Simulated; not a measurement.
Run report: Pt24Te35Se (charge +1), single-point calculation (part 2 of 2)

The same run, continued: Pt24Te35Se (defect cell, 60 atoms in the cell, total charge +1); DFT PBE, scalar-relativistic, plane waves, PAW, spin-polarised; cutoff 420 eV, 2×1×1 k-mesh, Gaussian smearing of 0.05 eV, collinear spins. The structure derives from an entry of the Crystallography Open Database.

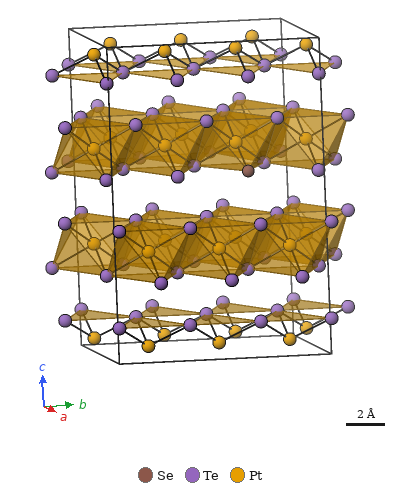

**Figure 1.** The structure (polyhedral view of the cell of the calculation, seen slightly off an axis; polyhedra are completed across the faces of the cell). An atom can appear more than once, as a periodic image.

## Output, continued
```
--- Forces (eV/Å), atoms counted from 1 ---
  atom   1  Se    -0.00119222     0.02548374    -0.01021332
  atom   2  Te    -0.00050434     0.02502043    -0.03485968
  atom   3  Te    -0.00323569     0.02101767    -0.02678943
  atom   4  Te     0.00102219     0.02344165    -0.03470292
  atom   5  Te     0.00377563     0.02188360    -0.02794588
  atom   6  Te    -0.00113717     0.01960489    -0.02529191
  atom   7  Te    -0.00291271    -0.01337255     0.03096039
  atom   8  Te    -0.00787591    -0.01795214     0.02092544
  atom   9  Te     0.01808076    -0.02048386     0.02243501
  atom  10  Te     0.00803774    -0.01889650     0.02173349
  atom  11  Te    -0.01596278    -0.01777957     0.02250241
  atom  12  Te     0.00013337    -0.01574585     0.02295220
  atom  13  Te     0.00225663     0.02722247     0.00667316
  atom  14  Te    -0.00771489     0.05666911    -0.01649219
  atom  15  Te    -0.00354875     0.03709154    -0.01097926
  atom  16  Te    -0.00460820     0.05873276    -0.01608699
  atom  17  Te    -0.00028742     0.04067449    -0.00999890
  atom  18  Te    -0.00305345     0.04680025    -0.02322283
  atom  19  Te    -0.00455948    -0.02642689     0.02267926
  atom  20  Te     0.00532024    -0.06497659    -0.00040225
  atom  21  Te     0.01123935    -0.02276008     0.02340135
  atom  22  Te    -0.00735587    -0.06766571    -0.00017975
  atom  23  Te     0.00392139    -0.02706674     0.02142703
  atom  24  Te     0.00425266    -0.07294061    -0.01283647
  atom  25  Te     0.00237923    -0.01918070    -0.06105034
  atom  26  Te     0.00536412     0.00279293    -0.02754601
  atom  27  Te    -0.00259023    -0.01225069    -0.06679941
  atom  28  Te    -0.00562055     0.00487064    -0.02820945
  atom  29  Te     0.00282728    -0.01256463    -0.06784814
  atom  30  Te    -0.00186629     0.00637416    -0.02563621
  atom  31  Te     0.00063240     0.00421561     0.04494746
  atom  32  Te     0.00388976     0.00056346     0.06155303
  atom  33  Te    -0.00327468    -0.00632805     0.03950777
  atom  34  Te    -0.00375980     0.00170332     0.06067270
  atom  35  Te     0.00500331    -0.00769442     0.03932384
  atom  36  Te    -0.00056628    -0.00402287     0.05962283
  atom  37  Pt     0.00603464     0.06870370     0.00436914
  atom  38  Pt     0.00253431    -0.00311697     0.04439673
  atom  39  Pt     0.01781213     0.06742289     0.01093018
  atom  40  Pt    -0.00270714    -0.00203564     0.05408617
  atom  41  Pt    -0.01156890     0.06927351     0.01283658
  atom  42  Pt    -0.00138532    -0.01284057     0.03635207
  atom  43  Pt     0.00098900    -0.02508458    -0.00908159
  atom  44  Pt    -0.00387851    -0.03835816    -0.05626182
  atom  45  Pt     0.00773583    -0.00913783    -0.00057210
  atom  46  Pt     0.00579428    -0.03084852    -0.04913822
  atom  47  Pt    -0.00899724    -0.01503032    -0.00684690
  atom  48  Pt    -0.00826172    -0.06051211    -0.04526787
  atom  49  Pt    -0.00036831    -0.01812146     0.00082200
  atom  50  Pt     0.00230020    -0.01089422    -0.01929785
  atom  51  Pt     0.00464391    -0.00044864    -0.01179319
  atom  52  Pt    -0.00320619    -0.01030230    -0.02106899
  atom  53  Pt    -0.00270287     0.00011587    -0.01272452
  atom  54  Pt    -0.00186643    -0.01138016    -0.00740036
  atom  55  Pt    -0.00126602     0.00596583     0.01582251
  atom  56  Pt     0.00236228     0.02029628     0.01484256
  atom  57  Pt    -0.00031895     0.00527903     0.01123267
  atom  58  Pt    -0.00575881     0.02484293     0.01751291
  atom  59  Pt     0.00416291     0.00346473     0.00939208
  atom  60  Pt     0.00140795     0.00669465     0.01261023
  max |Σ_I F_I| component: 2.15e-5 eV/Å
--- Band table (eV) ---
  k-point 0 ↑: bands = ["-84.9396", "-84.9393", "-84.9323", "-84.9322", "-84.9321", "-84.9321", "-84.9311", "-84.9304", "-84.9282", "-84.9204", ... 395 levels left out ..., "10.4449", "10.4527", "10.4615", "10.4731", "10.5030", "10.5035", "10.5515", "10.6267", "10.6280", "10.6784", "10.7215", "10.7218", "10.8003", "10.8034", "10.8065", "10.8084", "10.8094", "10.8143", "10.8331", "10.8392", "10.8476", "10.8521", "10.9190", "10.9280", "10.9341", "10.9628", "10.9663", "11.0269", "11.0683",
      "11.1006", "11.1017", "11.2153", "11.2282", "11.2314", "11.2509", "11.4173", "11.4304", "11.4359", "11.4707", "11.4796", "11.4827", "11.4883", "11.5472", "11.6030", "11.6739", "11.7052", "11.7505", "11.7713", "11.7745", "11.7810", "11.8010", "11.8294", "11.8311", "11.8400", "11.8441", "11.9115", "11.9177", "12.0284", "12.0360", "12.0900", "12.0952", "12.1000", "12.1630", "12.1656", "12.1904", "12.1907", "12.2538", "12.2620", "12.2689",
      "12.2743", "12.2807", "12.2842", "12.5250", "12.5830", "12.6009", "12.6018", "12.6073", "12.7289", "12.7349", "12.7979", "12.8060", "12.9088", "13.0070", "13.0164", "13.0383", "13.0427", "13.2137", "13.2281", "13.2297", "13.2377", "13.2570", "13.5448", "13.5495", "13.6019", "13.6102", "13.6252", "13.6840", "13.8024", "13.8482", "14.2864", "14.3062", "14.3750", "14.3757", "14.6660", "14.6719", "14.7392", "14.7563", "14.9210", "14.9763",
      "14.9923", "15.0640", "15.0975", "15.1978", "15.2663", "15.3221", "15.3365", "15.3936", "15.4551", "15.6413", "15.6467", "15.6818", "15.7029", "15.7562", "15.8056", "15.8569", "15.9243", "16.0361", "16.1094", "16.1974", "16.2063", "16.2727", "16.2949", "16.5519", "16.6072", "16.6279", "16.6841", "16.8547", "16.9827", "16.9835", "17.1048", "17.1283", "17.2983", "17.5695", "17.6024", "17.6050", "17.8510", "18.2125", "18.2408", "18.2483",
      "18.2798", "18.3206", "18.3376", "18.3539", "18.4713", "18.5760", "18.7342", "18.7361", "19.0719", "19.1215", "19.1307", "19.2729", "19.2745", "19.4849", "19.4871", "19.5653", "19.6025", "19.6658", "19.6706", "19.9241", "19.9797", "19.9966", "20.0228", "20.0246", "20.0502", "20.0602", "20.1973", "20.2013", "20.2488", "20.2643", "20.2733", "20.3014", "20.3365", "20.4989", "20.5488", "20.8653", "20.8683", "20.9740", "20.9883", "21.0122",
      "21.0229", "21.0809", "21.0860", "21.2277", "21.2463", "21.2611", "21.2665", "21.3025", "21.3448", "21.3511", "21.3576"]
  k-point 1 ↑: bands = ["-84.9396", "-84.9393", "-84.9323", "-84.9322", "-84.9321", "-84.9321", "-84.9311", "-84.9304", "-84.9282", "-84.9204", ... 395 levels left out ..., "10.2696", "10.2869", "10.2967", "10.4473", "10.4565", "10.4755", "10.4888", "10.5101", "10.5121", "10.6137", "10.6146", "10.7484", "10.7523", "10.7558", "10.7590", "10.8495", "10.8537", "10.8571", "10.8658", "10.8660", "10.8924", "10.9458", "10.9659", "10.9832", "10.9905", "11.0256", "11.0458", "11.1278", "11.1281",
      "11.1584", "11.1606", "11.3010", "11.3012", "11.3122", "11.3129", "11.4273", "11.4355", "11.4390", "11.4456", "11.4889", "11.5083", "11.5104", "11.5125", "11.5191", "11.5200", "11.6437", "11.6519", "11.6568", "11.6666", "11.8828", "11.8887", "11.9225", "11.9263", "11.9423", "11.9490", "12.0706", "12.0782", "12.0828", "12.0884", "12.1333", "12.1490", "12.1552", "12.1645", "12.1930", "12.1992", "12.2068", "12.2138", "12.2899", "12.2941",
      "12.3754", "12.4394", "12.4471", "12.4542", "12.5150", "12.5291", "12.5340", "12.5358", "12.5414", "12.5453", "12.5600", "12.5637", "12.6653", "12.6919", "12.8207", "12.8373", "12.8486", "12.8624", "12.9369", "12.9786", "13.4254", "13.4628", "13.4698", "13.4814", "13.4834", "13.4934", "13.9959", "14.0143", "14.0411", "14.0430", "14.1437", "14.1443", "14.1549", "14.1720", "14.5642", "14.5885", "14.6833", "14.6880", "14.7106", "14.7253",
      "14.8837", "14.9136", "15.1184", "15.1242", "15.1378", "15.1401", "15.2753", "15.2936", "15.5295", "15.5979", "15.6008", "15.6422", "15.7437", "15.8054", "15.8701", "15.8749", "15.8889", "15.8904", "15.9083", "15.9353", "15.9744", "15.9845", "15.9876", "16.0053", "16.2374", "16.2730", "16.8965", "16.9405", "16.9593", "16.9629", "16.9710", "16.9973", "17.6696", "17.7225", "17.9678", "18.0442", "18.0532", "18.1007", "18.2303", "18.2459",
      "18.2645", "18.2815", "18.3287", "18.3367", "18.6485", "18.6569", "18.6649", "18.6702", "18.6827", "18.7020", "19.0813", "19.1218", "19.1621", "19.1922", "19.1935", "19.2141", "19.2153", "19.2591", "19.2838", "19.3137", "19.4040", "19.4079", "19.4270", "19.4564", "19.5053", "19.5468", "19.7030", "19.7176", "20.1092", "20.1153", "20.1298", "20.1317", "20.5081", "20.5261", "20.5283", "20.5313", "20.5869", "20.6099", "20.6443", "20.6897",
      "20.8083", "20.8210", "20.8273", "20.8528", "21.0370", "21.0446", "21.0590", "21.1015", "21.2573", "21.2942", "21.5209"]
  k-point 0 ↓: bands = ["-84.9396", "-84.9393", "-84.9323", "-84.9322", "-84.9321", "-84.9321", "-84.9311", "-84.9304", "-84.9282", "-84.9204", ... 395 levels left out ..., "10.4449", "10.4527", "10.4615", "10.4731", "10.5030", "10.5035", "10.5515", "10.6267", "10.6280", "10.6784", "10.7215", "10.7218", "10.8003", "10.8034", "10.8065", "10.8084", "10.8094", "10.8143", "10.8331", "10.8392", "10.8476", "10.8521", "10.9190", "10.9280", "10.9341", "10.9628", "10.9663", "11.0269", "11.0683",
      "11.1006", "11.1017", "11.2153", "11.2282", "11.2314", "11.2509", "11.4173", "11.4304", "11.4359", "11.4707", "11.4796", "11.4827", "11.4883", "11.5472", "11.6030", "11.6739", "11.7052", "11.7505", "11.7713", "11.7745", "11.7810", "11.8010", "11.8294", "11.8311", "11.8400", "11.8441", "11.9115", "11.9177", "12.0284", "12.0360", "12.0900", "12.0952", "12.1000", "12.1630", "12.1656", "12.1904", "12.1907", "12.2538", "12.2620", "12.2689",
      "12.2743", "12.2807", "12.2842", "12.5250", "12.5830", "12.6009", "12.6018", "12.6073", "12.7289", "12.7349", "12.7979", "12.8060", "12.9088", "13.0070", "13.0164", "13.0383", "13.0427", "13.2137", "13.2281", "13.2297", "13.2377", "13.2570", "13.5448", "13.5495", "13.6019", "13.6102", "13.6252", "13.6840", "13.8024", "13.8482", "14.2864", "14.3062", "14.3750", "14.3757", "14.6660", "14.6719", "14.7392", "14.7563", "14.9210", "14.9763",
      "14.9923", "15.0640", "15.0975", "15.1978", "15.2663", "15.3221", "15.3365", "15.3936", "15.4551", "15.6413", "15.6467", "15.6818", "15.7029", "15.7562", "15.8056", "15.8569", "15.9243", "16.0361", "16.1094", "16.1974", "16.2063", "16.2727", "16.2949", "16.5519", "16.6072", "16.6279", "16.6841", "16.8547", "16.9827", "16.9835", "17.1048", "17.1283", "17.2983", "17.5695", "17.6024", "17.6050", "17.8510", "18.2125", "18.2408", "18.2483",
      "18.2798", "18.3206", "18.3376", "18.3539", "18.4713", "18.5760", "18.7342", "18.7361", "19.0719", "19.1215", "19.1307", "19.2729", "19.2745", "19.4849", "19.4871", "19.5653", "19.6025", "19.6658", "19.6706", "19.9241", "19.9797", "19.9966", "20.0228", "20.0246", "20.0502", "20.0602", "20.1973", "20.2013", "20.2488", "20.2643", "20.2733", "20.3014", "20.3365", "20.4989", "20.5488", "20.8653", "20.8683", "20.9740", "20.9883", "21.0122",
      "21.0229", "21.0809", "21.0860", "21.2277", "21.2463", "21.2611", "21.2665", "21.3025", "21.3448", "21.3511", "21.3576"]
  k-point 1 ↓: bands = ["-84.9396", "-84.9393", "-84.9323", "-84.9322", "-84.9321", "-84.9321", "-84.9311", "-84.9304", "-84.9282", "-84.9204", ... 395 levels left out ..., "10.2696", "10.2869", "10.2967", "10.4473", "10.4565", "10.4755", "10.4888", "10.5101", "10.5121", "10.6137", "10.6146", "10.7484", "10.7523", "10.7558", "10.7590", "10.8495", "10.8537", "10.8571", "10.8658", "10.8660", "10.8924", "10.9458", "10.9659", "10.9832", "10.9905", "11.0256", "11.0458", "11.1278", "11.1281",
      "11.1584", "11.1606", "11.3010", "11.3012", "11.3122", "11.3129", "11.4273", "11.4355", "11.4390", "11.4456", "11.4889", "11.5083", "11.5104", "11.5125", "11.5191", "11.5200", "11.6437", "11.6519", "11.6568", "11.6666", "11.8828", "11.8887", "11.9225", "11.9263", "11.9423", "11.9490", "12.0706", "12.0782", "12.0828", "12.0884", "12.1333", "12.1490", "12.1552", "12.1645", "12.1930", "12.1992", "12.2068", "12.2138", "12.2899", "12.2941",
      "12.3754", "12.4394", "12.4471", "12.4542", "12.5150", "12.5291", "12.5340", "12.5358", "12.5414", "12.5453", "12.5600", "12.5637", "12.6653", "12.6919", "12.8207", "12.8373", "12.8486", "12.8624", "12.9369", "12.9786", "13.4254", "13.4628", "13.4698", "13.4814", "13.4834", "13.4934", "13.9959", "14.0143", "14.0411", "14.0430", "14.1437", "14.1443", "14.1549", "14.1720", "14.5642", "14.5885", "14.6833", "14.6880", "14.7106", "14.7253",
      "14.8837", "14.9136", "15.1184", "15.1242", "15.1378", "15.1401", "15.2753", "15.2936", "15.5295", "15.5979", "15.6008", "15.6422", "15.7437", "15.8054", "15.8701", "15.8749", "15.8889", "15.8904", "15.9083", "15.9353", "15.9744", "15.9845", "15.9876", "16.0053", "16.2374", "16.2730", "16.8965", "16.9405", "16.9593", "16.9629", "16.9710", "16.9973", "17.6696", "17.7225", "17.9678", "18.0442", "18.0532", "18.1007", "18.2303", "18.2459",
      "18.2645", "18.2815", "18.3287", "18.3367", "18.6485", "18.6569", "18.6649", "18.6702", "18.6827", "18.7020", "19.0813", "19.1218", "19.1621", "19.1922", "19.1935", "19.2141", "19.2153", "19.2591", "19.2838", "19.3137", "19.4040", "19.4079", "19.4270", "19.4564", "19.5053", "19.5468", "19.7030", "19.7176", "20.1092", "20.1153", "20.1298", "20.1317", "20.5081", "20.5261", "20.5283", "20.5313", "20.5869", "20.6099", "20.6443", "20.6897",
      "20.8083", "20.8210", "20.8273", "20.8528", "21.0370", "21.0446", "21.0590", "21.1015", "21.2573", "21.2942", "21.5209"]
--- Löwdin populations: 60 sites ---
  site symbol       q [e]    m [muB]
     0     Se     16.2673     0.0000
     1     Te     15.9457     0.0000
     2     Te     15.9453    -0.0000
     3     Te     15.9456     0.0000
     4     Te     15.9452    -0.0000
     5     Te     15.9510     0.0000
     6     Te     15.9386     0.0000
     7     Te     15.9498     0.0000
     8     Te     15.9495     0.0000
     9     Te     15.9498     0.0000
    10     Te     15.9496     0.0000
    11     Te     15.9379     0.0000
    12     Te     15.8943     0.0000
    13     Te     15.8795     0.0000
    14     Te     15.8847     0.0000
    15     Te     15.8797     0.0000
    16     Te     15.8844     0.0000
    17     Te     15.9060     0.0000
    18     Te     15.8803     0.0000
    19     Te     15.8916     0.0000
    20     Te     15.8847     0.0000
    21     Te     15.8917     0.0000
    22     Te     15.8846     0.0000
    23     Te     15.8779     0.0000
    24     Te     15.9498     0.0000
    25     Te     15.9485    -0.0000
    26     Te     15.9424     0.0000
    27     Te     15.9482    -0.0000
    28     Te     15.9424     0.0000
    29     Te     15.9591    -0.0000
    30     Te     15.9153    -0.0000
    31     Te     15.9364     0.0000
    32     Te     15.9331    -0.0000
    33     Te     15.9364     0.0000
    34     Te     15.9331    -0.0000
    35     Te     15.9427     0.0000
    36     Pt     17.8953     0.0000
    37     Pt     17.8897     0.0000
    38     Pt     17.8909     0.0000
    39     Pt     17.8897     0.0000
    40     Pt     17.8909     0.0000
    41     Pt     17.8948     0.0000
    42     Pt     17.8909     0.0000
    43     Pt     17.8925     0.0000
    44     Pt     17.8915     0.0000
    45     Pt     17.8925     0.0000
    46     Pt     17.8916     0.0000
    47     Pt     17.8926     0.0000
    48     Pt     17.7386    -0.0000
    49     Pt     17.7345     0.0000
    50     Pt     17.7836    -0.0000
    51     Pt     17.7345     0.0000
    52     Pt     17.7835    -0.0000
    53     Pt     17.7859     0.0000
    54     Pt     17.7758     0.0000
    55     Pt     17.7807    -0.0000
    56     Pt     17.7768     0.0000
    57     Pt     17.7807    -0.0000
    58     Pt     17.7767     0.0000
    59     Pt     17.7804    -0.0000
  spilling = 0.005425 (of n_electrons = 1007.000000)
--- Bader charges: 60 sites ---
  site symbol  charge [e]  shift [e]    m [muB]
     0     Se     -0.1519     0.0015     0.0000
     1     Te      0.2701     0.0003     0.0000
     2     Te      0.2726     0.0003     0.0000
     3     Te      0.2702     0.0003     0.0000
     4     Te      0.2727     0.0003     0.0000
     5     Te      0.2715     0.0003     0.0000
     6     Te      0.2920     0.0003     0.0000
     7     Te      0.2840     0.0004     0.0000
     8     Te      0.2734     0.0004     0.0000
     9     Te      0.2841     0.0004     0.0000
    10     Te      0.2733     0.0004     0.0000
    11     Te      0.2854     0.0004     0.0000
    12     Te      0.3862     0.0011     0.0000
    13     Te      0.3962     0.0011     0.0000
    14     Te      0.3916     0.0011     0.0000
    15     Te      0.3960     0.0011     0.0000
    16     Te      0.3918     0.0011     0.0000
    17     Te      0.3801     0.0010     0.0000
    18     Te      0.3940     0.0010     0.0000
    19     Te      0.3891     0.0011     0.0000
    20     Te      0.3957     0.0011     0.0000
    21     Te      0.3891     0.0011     0.0000
    22     Te      0.3959     0.0011     0.0000
    23     Te      0.3962     0.0011     0.0000
    24     Te      0.2653     0.0003     0.0000
    25     Te      0.2659     0.0003     0.0000
    26     Te      0.2721     0.0003     0.0000
    27     Te      0.2661     0.0003     0.0000
    28     Te      0.2720     0.0003     0.0000
    29     Te      0.2608     0.0003     0.0000
    30     Te      0.2961     0.0003     0.0000
    31     Te      0.2801     0.0003     0.0000
    32     Te      0.2804     0.0003     0.0000
    33     Te      0.2802     0.0003     0.0000
    34     Te      0.2804     0.0003     0.0000
    35     Te      0.2706     0.0003     0.0000
    36     Pt     -0.3691     0.0010     0.0000
    37     Pt     -0.3675     0.0011     0.0000
    38     Pt     -0.3674     0.0011     0.0000
    39     Pt     -0.3672     0.0011     0.0000
    40     Pt     -0.3670     0.0011     0.0000
    41     Pt     -0.3705     0.0011     0.0000
    42     Pt     -0.3686     0.0011     0.0000
    43     Pt     -0.3703     0.0011     0.0000
    44     Pt     -0.3670     0.0011     0.0000
    45     Pt     -0.3708     0.0011     0.0000
    46     Pt     -0.3667     0.0011     0.0000
    47     Pt     -0.3663     0.0010     0.0000
    48     Pt     -0.3866     0.0010     0.0000
    49     Pt     -0.3842     0.0011     0.0000
    50     Pt     -0.4813     0.0006     0.0000
    51     Pt     -0.3843     0.0011     0.0000
    52     Pt     -0.4813     0.0006     0.0000
    53     Pt     -0.4815     0.0006     0.0000
    54     Pt     -0.4757     0.0006     0.0000
    55     Pt     -0.4809     0.0006     0.0000
    56     Pt     -0.4776     0.0006     0.0000
    57     Pt     -0.4810     0.0006     0.0000
    58     Pt     -0.4777     0.0006     0.0000
    59     Pt     -0.4791     0.0006     0.0000
  estimated error of the sums over rays = 5.4e-4 e
```

Timing: the run behind this (60 atoms in its input) took 5.7 min of wall time on 8 threads of Arm Neoverse N1, with a peak memory of 11 GiB. Command: `dft run input.yaml --threads 8 --pin off --max-ram 16384MiB --backend cpu --events-out ev --progress --plain --runs-dir out`. The host was shared with other jobs. The program was a development build.
